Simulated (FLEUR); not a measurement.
**Energy of Co along an even scaling of the cell**

System: Co (2 atoms in the cell).
Method: Kohn-Sham DFT of a periodic cell, r2SCAN, all-electron, spin-polarised (FLEUR MaX-R8.1 (later development tree)).

The 5 runs differ only in the geometry, by an even scaling of the cell at fixed fractional positions. The structure derives from a Materials Project entry.

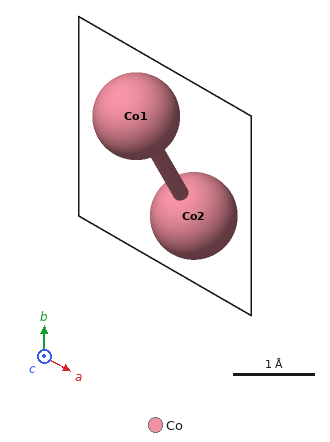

Figure 1. The structure of run 3 (ball-and-stick view of the cell of the calculation, along the c axis; atoms are numbered from 1 in the order of the input).

## Input of run 3
```
<?xml version="1.0" encoding="UTF-8" standalone="no"?>
<fleurInput fleurInputVersion="0.39">
   <comment>
      Co                                                                                                  
   </comment>
   <calculationSetup>
      <cutoffs Kmax="4.76" Gmax="14.7" GmaxXC="14.7" numbands="0"/>
      <scfLoop itmax="80" minDistance="0.0001" maxIterBroyd="30" imix="Anderson" alpha="0.05" precondParam="0.0" spinf="2.0" sdNocoIR="T"/>
      <coreElectrons ctail="F" frcor="F" kcrel="0" coretail_lmax="0"/>
      <xcFunctional name="LibXC" relativisticCorrections="F">
         <LibXCName exchange="mgga_x_r2scan" correlation="mgga_c_r2scan"/>
         <AuxGGA exchange="117" correlation="130"/>
      </xcFunctional>
      <magnetism jspins="2"/>
      <soc l_soc="F" theta="0.0" phi="0.0" spav="F"/>
      <expertModes spex="0" secvar="F"/>
      <geometryOptimization l_f="F" forcealpha="1.0" forcemix="BFGS" epsdisp="0.00001" epsforce="0.00001"/>
      <ldaU l_linMix="F" mixParam="0.05" spinf="1.0"/>
   </calculationSetup>
   <cell>
      <bzIntegration valenceElectrons="34.0" mode="hist" fermiSmearingEnergy="0.00183747">
         <kPointListSelection listName="default-1"/>
         <!-- k-points included here -->
         <xi:include xmlns:xi="http://www.w3.org/2001/XInclude" href="kpts.xml"> </xi:include>
      </bzIntegration>
      <!-- symmetry operations included here -->
      <xi:include xmlns:xi="http://www.w3.org/2001/XInclude" href="sym.xml"> </xi:include>
      <bulkLattice scale="1.0000000000">
         <bravaisMatrix>
            <row-1>    4.7004383834322416     0.0000000000000000     0.0000000000000000</row-1>
            <row-2>   -2.3502191917161208     4.0706990489911368     0.0000000000000000</row-2>
            <row-3>    0.0000000000000000     0.0000000000000000     7.6785043263879400</row-3>
         </bravaisMatrix>
      </bulkLattice>
   </cell>
   <atomSpecies>
      <species name="Cobalt (Co2.000" element="Co" atomicNumber="27">
         <mtSphere radius="2.06" gridPoints="701" logIncrement="0.017"/>
         <atomicCutoffs lmax="8" lnonsphr="8"/>
         <electronConfig flipSpins="F">
            <coreConfig>(1s1/2) (2s1/2) (2p1/2) (2p3/2)</coreConfig>
            <valenceConfig>(3s1/2) (3p1/2) (3p3/2) (4s1/2) (3d3/2) (3d5/2)</valenceConfig>
            <stateOccupation state="(3d3/2)" spinUp="1.5" spinDown="1.3"/>
            <stateOccupation state="(3d5/2)" spinUp="3.0" spinDown="1.2"/>
         </electronConfig>
         <energyParameters s="4" p="4" d="3" f="4"/>
         <lo type="SCLO" l="0" n="3" eDeriv="0"/>
         <lo type="SCLO" l="1" n="3" eDeriv="0"/>
         <lo type="SCLO" l="1" n="3" eDeriv="1"/>
         <lo type="SCLO" l="2" n="3" eDeriv="2"/>
         <lo type="SCLO" l="3" n="4" eDeriv="2"/>
      </species>
   </atomSpecies>
   <atomGroups>
      <atomGroup species="Cobalt (Co2.000">
         <relPos label="                   1">1.000/3.000 -1.000/3.000 -.2598610000</relPos>
         <relPos label="                   2">-1.000/3.000 1.000/3.000 .2598610000</relPos>
         <force calculate="T" relaxXYZ="TTT"/>
      </atomGroup>
   </atomGroups>
   <output dos="F" band="F" slice="F">
      <checks vchk="F" cdinf="F"/>
      <bandDOS minEnergy="-.5*Htr" maxEnergy="0.5*Htr" sigma="0.015" storeEVData="T"/>
      <vacuumDOS vacdos="F" integ="F" star="F" nstars="0" locx1="0.0" locy1="0.0" locx2="0.0" locy2="0.0" nstm="0" tworkf="0.0"/>
      <unfoldingBand unfoldBand="F" supercellX="1" supercellY="1" supercellZ="1"/>
      <plotting iplot="0" polar="F">
         <plot TwoD="T" vec1="  1.0  0.0  0.0" vec2="  0.0  1.0  0.0" vec3="  0.0  0.0  1.0" zero="  0.0  0.0  0.0" file="plot"/>
      </plotting>
      <chargeDensitySlicing numkpt="0" minEigenval="0.0" maxEigenval="0.0" nnne="0" pallst="F"/>
      <specialOutput eonly="F"/>
      <moessbauerParams electricFieldGradient="T" isomerShift="T" coreHyperfine="T" valenceHyperfine="T"/>
      <magneticCircularDichroism mcd="F" energyLo="-10.0" energyUp="0.0"/>
   </output>
  <!-- We include the file relax.xml here to enable relaxations (see documentation) -->
  <xi:include xmlns:xi="http://www.w3.org/2001/XInclude" href="relax.xml"> <xi:fallback/> </xi:include>
</fleurInput>
```

Command:
```bash
inpgen -f crystal.txt -profile fastHighL; fleur_MPI
```

Lattice vectors (Å) and fractional positions of run 3:
```
   2.487365    0.000000    0.000000
  -1.243682    2.154121    0.000000
   0.000000    0.000000    4.063290
Co  0.333333  0.666667  0.740139
Co  0.666667  0.333333  0.259861
```

Run 2 has the same physical settings and fractional positions; its lattice vectors (Å) are:
```
   2.453748    0.000000    0.000000
  -1.226874    2.125008    0.000000
   0.000000    0.000000    4.008373
```

## Results, with one run withheld

| run | volume per atom (Å³) | free energy per atom, from the lowest run given (meV) |
| --- | --- | --- |
| 1 | 10.233 | 15.72 |
| 2 | 10.450 | ? |
| 3 | 10.886 | 0.00 |
| 4 | 11.321 | 19.76 |
| 5 | 11.539 | 36.83 |

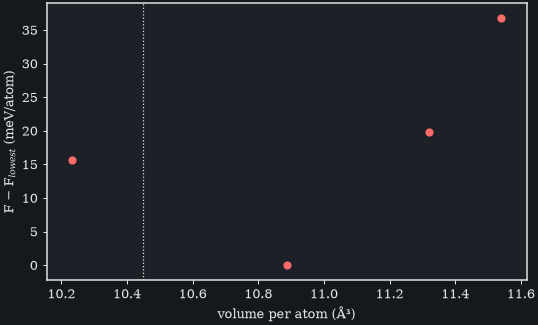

Figure 2. Free energy per atom of the runs given; the dotted line marks run 2.

Estimate the energy of run 2 from the others.

A quadratic polynomial in V^(−2/3) (the Birch–Murnaghan form), fitted to the 4 runs given, misses them by at most 0.08 meV per atom. With x = V^(−2/3) − 0.20248 Å⁻², it reads F = 2.3419 − 2518.9 x + 4.0287e+05 x² (meV per atom). At run 2 it gives 3.65 meV per atom, and the run itself gives 3.56. The fit has its minimum at 10.726 Å³ per atom, where V d²F/dV² gives 226 GPa. Cell shape and fractional positions are held, so this is the stiffness under even scaling; the relaxed bulk modulus wasn't computed.

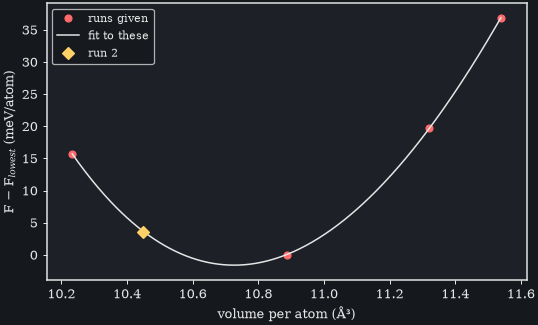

Figure 3. The fit and the withheld run.

## End of the output (run 2)
```
[...]
The functional 'Perdew, Burke & Ernzerhof' is a correlation functional, it belongs to the 'GGA' family and is defined in the reference(s):
[1] J. P. Perdew, K. Burke, and M. Ernzerhof.,  Phys. Rev. Lett. 77, 3865 (1996)
[2] J. P. Perdew, K. Burke, and M. Ernzerhof.,  Phys. Rev. Lett. 78, 1396 (1997)
 Using same functional for VXC and EXC

 Iteration:    19   Distance:       0.00360457 me/bohr^3
The functional 'Hammer, Hansen, and Norskov' is an exchange functional, it belongs to the 'GGA' family and is defined in the reference(s):
[1] B. Hammer, L. B. Hansen, and J. K. Nørskov.,  Phys. Rev. B 59, 7413 (1999)
The functional 'Perdew, Burke & Ernzerhof' is a correlation functional, it belongs to the 'GGA' family and is defined in the reference(s):
[1] J. P. Perdew, K. Burke, and M. Ernzerhof.,  Phys. Rev. Lett. 77, 3865 (1996)
[2] J. P. Perdew, K. Burke, and M. Ernzerhof.,  Phys. Rev. Lett. 78, 1396 (1997)
 Using same functional for VXC and EXC

 Iteration:    20   Distance:       0.00093941 me/bohr^3
The functional 'Hammer, Hansen, and Norskov' is an exchange functional, it belongs to the 'GGA' family and is defined in the reference(s):
[1] B. Hammer, L. B. Hansen, and J. K. Nørskov.,  Phys. Rev. B 59, 7413 (1999)
The functional 'Perdew, Burke & Ernzerhof' is a correlation functional, it belongs to the 'GGA' family and is defined in the reference(s):
[1] J. P. Perdew, K. Burke, and M. Ernzerhof.,  Phys. Rev. Lett. 77, 3865 (1996)
[2] J. P. Perdew, K. Burke, and M. Ernzerhof.,  Phys. Rev. Lett. 78, 1396 (1997)
 Using same functional for VXC and EXC

 Iteration:    21   Distance:       0.00137182 me/bohr^3
The functional 'Hammer, Hansen, and Norskov' is an exchange functional, it belongs to the 'GGA' family and is defined in the reference(s):
[1] B. Hammer, L. B. Hansen, and J. K. Nørskov.,  Phys. Rev. B 59, 7413 (1999)
The functional 'Perdew, Burke & Ernzerhof' is a correlation functional, it belongs to the 'GGA' family and is defined in the reference(s):
[1] J. P. Perdew, K. Burke, and M. Ernzerhof.,  Phys. Rev. Lett. 77, 3865 (1996)
[2] J. P. Perdew, K. Burke, and M. Ernzerhof.,  Phys. Rev. Lett. 78, 1396 (1997)
 Using same functional for VXC and EXC

 Iteration:    22   Distance:       0.00005235 me/bohr^3

 ********************************************************************
 Run finished successfully
 Stop message:
   all done
 ********************************************************************
```

Run times: 5 timed runs behind this (r2SCAN equation of state; inputs of 2 atoms) took 7.5 to 9.1 min of wall time each (median 8.3 min), on one thread of Intel Xeon at 2.5 GHz (Skylake/Cascade Lake). The hosts were shared, so the times are rough.
